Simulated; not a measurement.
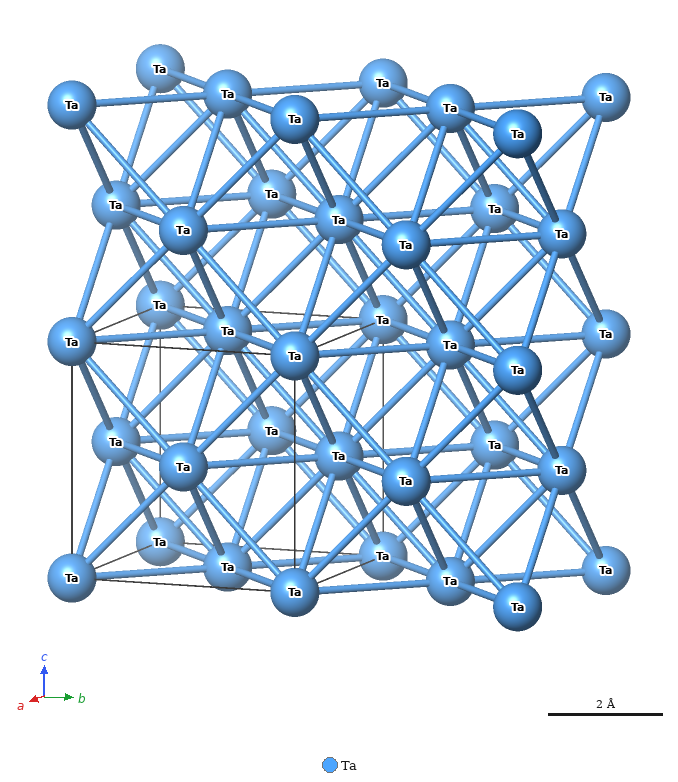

Figure 1. The structure as given in the input (ball-and-stick view of the cell 4 times as large as that of the calculation, set on its symmetry axes, repeated 1 × 2 × 2, seen slightly off an axis). An atom can appear more than once, as a periodic image. Near neighbours in the periodic cell (some may lie outside the picture): Ta has 12 Ta at 2.98 Å.

Single-point calculation, with input and output: Ta

The run: single-point calculation of Ta (1 atom in the cell). Method and program: DFT PBEsol, scalar-relativistic, plane waves, PAW, no spin polarisation.

The structure derives from an entry of the Crystallography Open Database.

What the program printed:
```
Engine: dft, aarch64-unknown-linux-gnu
Pseudopotentials: kind: paw
Pseudopotential: Ta, paw, valence charge 13, recommended cutoff 420 eV (normal), Ta.paw
Functional definition: PBEsol
  exchange = pbesol_x
  correlation = pbesol_c
Crystal: 1 atoms, lattice volume = 18.788 Å³
Basis set: ecut = 420 eV, 339 PW (Γ), exchange–correlation on 40×40×40 points (8 copies of the dense FFT grid, shifted against one another)
Bands: 11, of which v1, the nominal top of the filled ones, is band 7 counted from 1 (6 counted from 0)
Symmetry: 48 space group operations
Space group: Fm-3m (ITA 225), of the structure as read, at distance tolerance 2.7e-5 Å
k-points: 256 of 8000
Non-local potential: Ta, projectors of the file, l = 0: 3, l = 1: 2, l = 2: 2, l = 3: 1
PAW form: soft (Blöchl's): semilocal exchange-correlation on the pseudo side does not see the compensation charge
PAW frozen core: Ta, regenerated for the run's functional, and the local potential with it (the file was generated under x = pbe(κ = 0.804, μ = 0.2195149727645171), c = pbe(β = 0.06672455060314922))
PAW one-centre angular grid: Ta, 590 points (default); XC on 64 Gauss nodes
Initial density: superposition of atomic densities (neutral atoms: chi_scale 0, normalization atom), corrected by the library's trained network
Initial wavefunctions: pseudopotential atomic-orbital guess
Functional: x = pbesol(κ = 0.804, μ = 0.12345679012345678), c = pbesol(β = 0.046)
SCF iter   1: F=—  HF=-9806.229607 eV  |F-HF|=—  |Δ(HF+E_count)|=         —  Δρ=2.65e-3  dr2=5.24e-4  ethr=1.77e-3  ⟨swp⟩=5.1  Hψ=15607  notcnv=0
preconditioner: auto → none  [metal: Δε(μ)=0.001 eV  Ē_g=7.826 eV  σ=0.150 eV  W_gap=0.00  n_scr=0 (ndim 8)  ℏωp=19.2 eV  f_vac=0.000  D(μ)=1.19/eV (n_scr^D=14)]
SCF iter   2: F=—  HF=-9806.229476 eV  |F-HF|=—  |Δ(HF+E_count)|=   1.31e-4  Δρ=1.36e-3  dr2=1.01e-4  ethr=4.03e-6  ⟨swp⟩=2.2  Hψ=6196  notcnv=0
SCF iter   3: F=—  HF=-9806.229533 eV  |F-HF|=—  |Δ(HF+E_count)|=   5.77e-5  Δρ=1.85e-4  dr2=1.74e-6  ethr=7.80e-7  ⟨swp⟩=1.1  Hψ=2834  notcnv=0
SCF iter   4: F=—  HF=-9806.229534 eV  |F-HF|=—  |Δ(HF+E_count)|=   8.31e-7  Δρ=3.95e-5  dr2=7.88e-8  ethr=1.34e-8  ⟨swp⟩=2.5  Hψ=4158  notcnv=0
iter 5 did not close the SCF: its close was put off for the readings that it lacked (scf_convergence_deferred on its scf_iter line)
SCF iter   5: F=-9806.229534 eV  HF=-9806.229534 eV  |F-HF|=8.09e-10  |Δ(HF+E_count)|=   1.15e-8  Δρ=4.52e-6  dr2=1.81e-9  ethr=6.06e-10  ⟨swp⟩=2.1  Hψ=4306  notcnv=0
SCF iter   6: F=-9806.229534 eV  HF=-9806.229534 eV  |F-HF|=8.37e-11  |Δ(HF+E_count)|=  6.02e-10  Δρ=1.46e-6  dr2=1.63e-10  ethr=1.39e-11  ⟨swp⟩=5.5  Hψ=12755  notcnv=0
SCF 1 converged in 6 iterations: F = -9806.229534 eV  dr2 = 1.63e-10
  greatest PAW one-centre occupation: 1.000 electrons in one spin orbital (limit 2), on the Ta atom at site 0 (counted from 0), in its partial waves of l = 0
SCF converged after 6 iterations
Free energy (F): -9806.229534 eV
Harris-Foulkes:  -9806.229534 eV  (|F-HF|=8.37e-11)
Internal energy: -9806.216147 eV  (E = F + TS)
E sigma→0 (E₀):  -9806.222840 eV
Entropy (-TS):   -0.013388 eV (-13.388 meV/atom)
Fermi energy:    17.959885 eV
--- Per-component energies (eV) ---
  E_band       = -117.001419
  E_kinetic    = 364.619715
  E_local      = -573.917571  (includes V_loc(G=0)·N_el)
  E_nonlocal   = 16.827319
  E_hartree    = 196.564239
  E_xc         = -216.377890
  E_vxc        = -203.009099  (∫ρ·V_xc dr)
  E_paw        = -8272.173529  (= ΣΔE_a)
  E_vpaw       = -114.650329  (= ΣTr[D̂ρ^β])
  E_aug_tail   = 0.000158  (compensation charges beyond the density's cutoff)
  E_ewald      = -1321.972233
  E_core_change = 0.213646  (= ΣΔE_core)
  E_smearing   = -0.013388  (= −TS)
  E_closure    = 0.000000  (closes the sum)
  Σ components = -9806.229534   (vs F -9806.229534, Δ=0.00e0)
--- Forces (eV/Å), atoms counted from 1 ---
  atom   1  Ta    -0.00000000    -0.00000000    -0.00000000
  max |Σ_I F_I| component: 4.72e-32 eV/Å
--- Stress (GPa, compression-positive) ---
       -5.921945       0.000000       0.000000
       -0.000000      -5.921945       0.000000
       -0.000000       0.000000      -5.921945
  P = ⅓ Tr σ = -5.9219 GPa (-59.219 kbar)
--- Band table (eV; the first three rows and the last of 256) ---
  k-point 0: bands = ["-49.5786", "-15.5772", "-15.5772", "-15.5772", "9.8442", "18.3991", "18.3991", "18.3991", "21.3868", "21.3868", "30.1461"]
  k-point 1: bands = ["-49.5764", "-15.6040", "-15.5806", "-15.5806", "9.9446", "18.3108", "18.4478", "18.4478", "21.3382", "21.3382", "30.3561"]
  k-point 2: bands = ["-49.5702", "-15.6811", "-15.5904", "-15.5904", "10.2382", "18.0750", "18.5788", "18.5788", "21.2206", "21.2206", "30.9318"]
  k-point 255: bands = ["-49.4608", "-16.2466", "-16.2466", "-15.9607", "15.2012", "16.8079", "16.8079", "19.9150", "24.4472", "27.6838", "28.2151"]
```

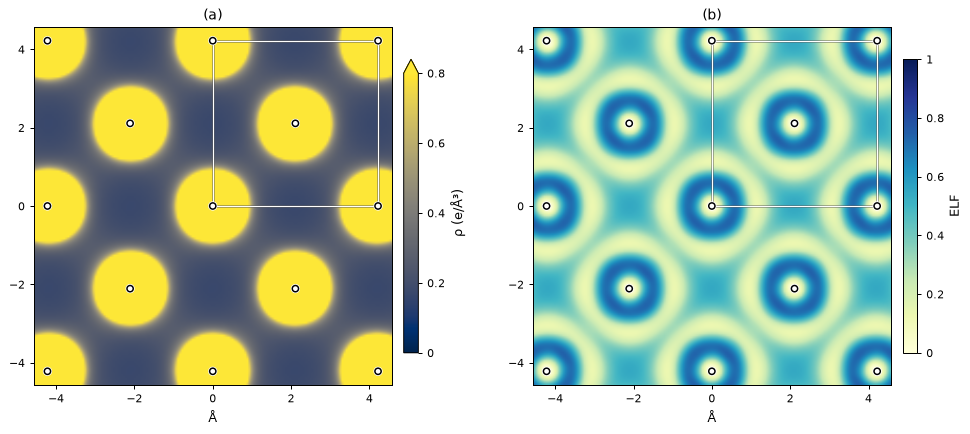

Figure 2. (a) valence electron density; (b) electron localisation function on the (010) plane of the conventional cell. Circles mark the nuclei in the plane (Ta). Atoms in the plane: Ta. Ta–Ta (2.98 Å): ρ at the midpoint is about 0.27 e/Å³; the ELF is about 0.30 at the midpoint (no shared electron pair). Away from the nuclei the density in this plane falls to 0.17 e/Å³ at its lowest.5. The strong features right at Ta lie inside the PAW spheres (semicore, d or f shells) and say nothing about bonding. In a PAW calculation such maps are meaningful between the atoms, not at the nuclei.

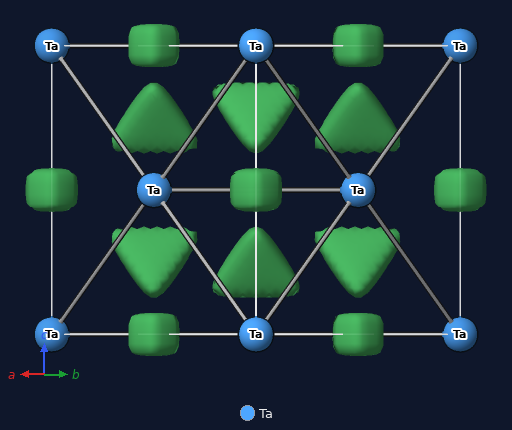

Figure 3. Isosurface of the ELF at 0.5 (green), seen along [110]. Core shells and regions of very low density are left out. Sticks mark near contacts. The outline is the cell set on symmetry axes. Profiles from the grid: Ta–Ta (2.98 Å): the ELF is about 0.30 at the midpoint; no localised pair between them.

This output came from the following input.

Input file:
```yaml
crystal:
  lattice:
    - [0.0, 2.11, 2.11]
    - [2.11, 0.0, 2.11]
    - [2.11, 2.11, 0.0]
  atoms:
    - { symbol: Ta, position: [0.0, 0.0, 0.0] }
basis:
  ecutwfc: 420
kpoints:
  mp_grid: { grid: [20, 20, 20] }
hamiltonian:
  xc: pbesol
scf:
  occupations: { method: gaussian, width: 0.15 }
output:
  forces: true
  stress: true
  eigenvalues: true
  write_density: true
  write_potential: true
  elf: true
  volumetric_format: npy
```

Command:
```bash
dft run input.yaml --threads 1 --pin off --max-ram 2560MiB --backend cpu --events-out ev --progress --plain --runs-dir out
```

Results in brief:

```json
{"quantity": "outcome", "value": "converged"}
{"quantity": "space group (tolerance 0.01 Å)", "value": "Fm-3m (225)"}
{"quantity": "electrons treated", "value": "13"}
{"quantity": "free energy", "value": "−9806.2295 eV"}
{"quantity": "Fermi energy", "value": "17.960 eV"}
{"quantity": "gap on the k-point mesh", "value": "none (metallic)"}
{"quantity": "pressure", "value": "−5.92 GPa"}
{"quantity": "largest force (length of the vector)", "value": "under 0.001 eV/Å"}
{"quantity": "hardware", "value": "1 thread of Arm Neoverse V1, 24 GiB of memory available, shared host"}
{"quantity": "wall time", "value": "4.2 s"}
{"quantity": "peak memory", "value": "0.32 GiB"}
```

Remarks:

Spin–orbit coupling is left out, which matters for Ta. The cell is under a tension of 5.9 GPa at this level, so it is not at its volume of zero pressure.
